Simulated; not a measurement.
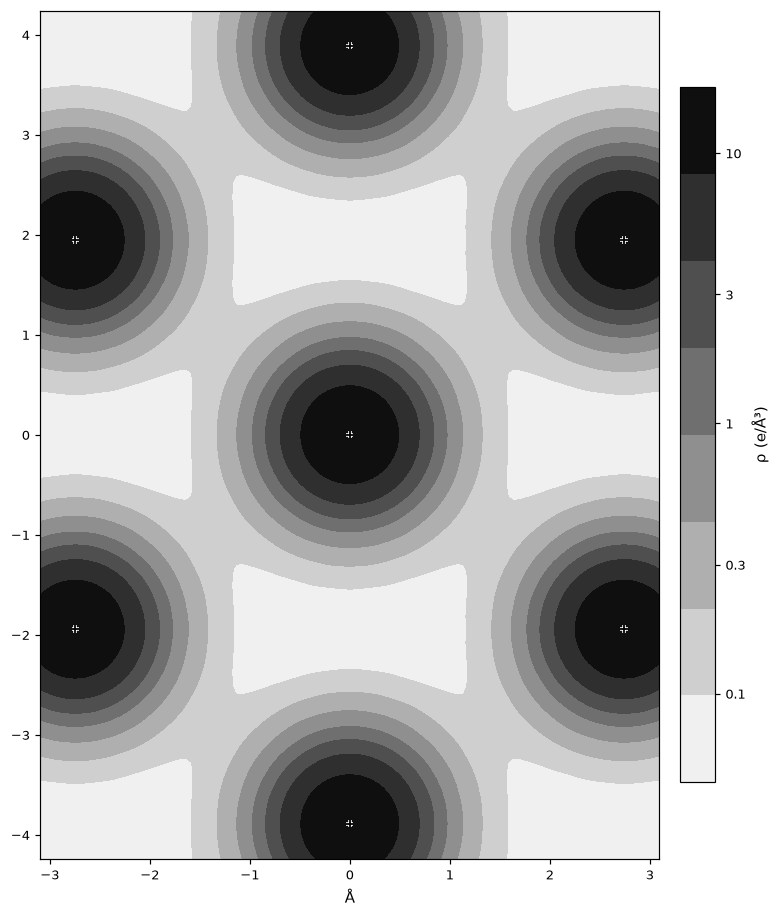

The valence pseudo-density on a plane through atoms (crosses mark nuclei in the plane).

Method: DFT PBE, scalar-relativistic, plane waves, PAW.

Candidates:
A. CrAgO₂, a = 3.02 Å, b = 3.02 Å, c = 18.71 Å, α = 90.00°, β = 90.00°, γ = 120.00°. Space group R-3m; spin-polarised.
B. TiSi, a = 3.64 Å, b = 4.20 Å, c = 3.82 Å, α = 90.00°, β = 90.00°, γ = 90.00°. Space group Cmmm; a cell that goes back to a database of computed crystals (as listed there, or changed since), not necessarily the ambient phase; computed without spin polarisation.
C. Hg, a = 5.49 Å, b = 5.49 Å, c = 5.49 Å, α = 119.85°, β = 119.85°, γ = 90.26°. Space group I4/mmm; a cell that goes back to a database of computed crystals (as listed there, or changed since), not necessarily the ambient phase.

**Which candidate gave the map?**

Candidate C: Hg on the (110) plane of the calculation cell, which holds Hg. Hg–Hg (3.36 Å): ρ at the midpoint is about 0.12 e/Å³.

Run times: 3 timed runs behind this (inputs of 4 atoms) took 16 s to 2.1 min of wall time each, on one thread of various Intel Xeon processors. Among them: PBE single point, 16 s; PBE cell relaxation, 2.1 min. This isn't a like-for-like benchmark. The hosts were shared, so the times are rough. The program was a development build.
